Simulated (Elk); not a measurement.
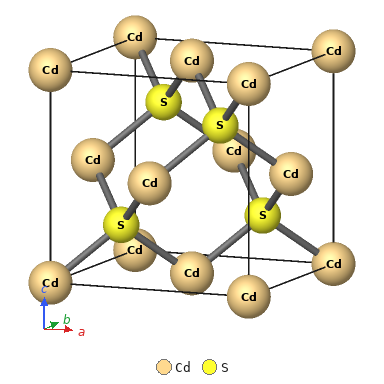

System: CdS, space group F-43m (No. 216). The picture shows the conventional cell.

Input file:
```
tasks
  0

xctype
  22

rgkmax
  10.0

gmaxvr
  20.0

lmaxapw
  10

lmaxo
  8

nrmtscf
  1.5

nxlo
  2

lorbcnd
  .true.

nempty
  8

epspot
  1e-06

epsengy
  1e-05

maxscl
  120

stype
  3

swidth
  0.001837466

tforce
  .true.

sppath
  './'

avec
  0.00000000000 5.51138624247 5.51138624247
  5.51138624247 0.00000000000 5.51138624247
  5.51138624247 5.51138624247 0.00000000000

atoms
  2
  'Cd.in'
  1
  0.0000000000 0.0000000000 0.0000000000   0.000 0.000 0.000
  'S.in'
  1
  0.7500000000 0.7500000000 0.7500000000   0.000 0.000 0.000

ngridk
  8 8 8
```

Launched with:
```bash
OMP_NUM_THREADS=2 elk
```

Method: all-electron LAPW DFT, no spin polarisation; energies at scaled volumes of the given cell, shape and fractions fixed, counted from the fit's minimum, third-order Birch-Murnaghan fit (Elk 11.2.3 (patched build)). Level: PBEsol.

```csv
setting,value
k mesh,8×8×8
occupations,Fermi–Dirac
smearing width,0.05 eV
potentials,APW+lo converged
program settings,rgkmax 10
```

What does the calculation give for the energy against volume? The volume takes the values 23.32, 23.82, 24.31, 24.81, 25.30, 25.80, 26.30 Å³/atom.

A third-order Birch–Murnaghan fit gives V0 = 24.72 Å³/atom, B0 = 61.4 GPa and B′ = 4.6. The energy is 16.86 meV/atom at volume 23.32 Å³/atom and 17.26 meV/atom at 26.30 Å³/atom; the lowest computed point is at volume 24.81 Å³/atom (0.07 meV/atom), in a single well.

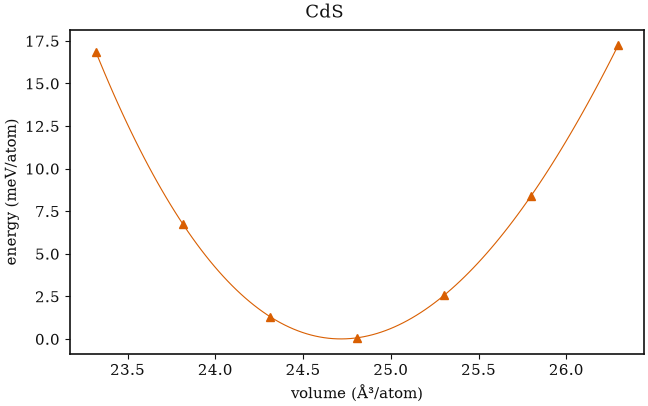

The PBEsol equation of state behind this (2 atoms in its input) took 19 min (wall time) on 2 threads of Arm Neoverse V2. The host was shared with other jobs.
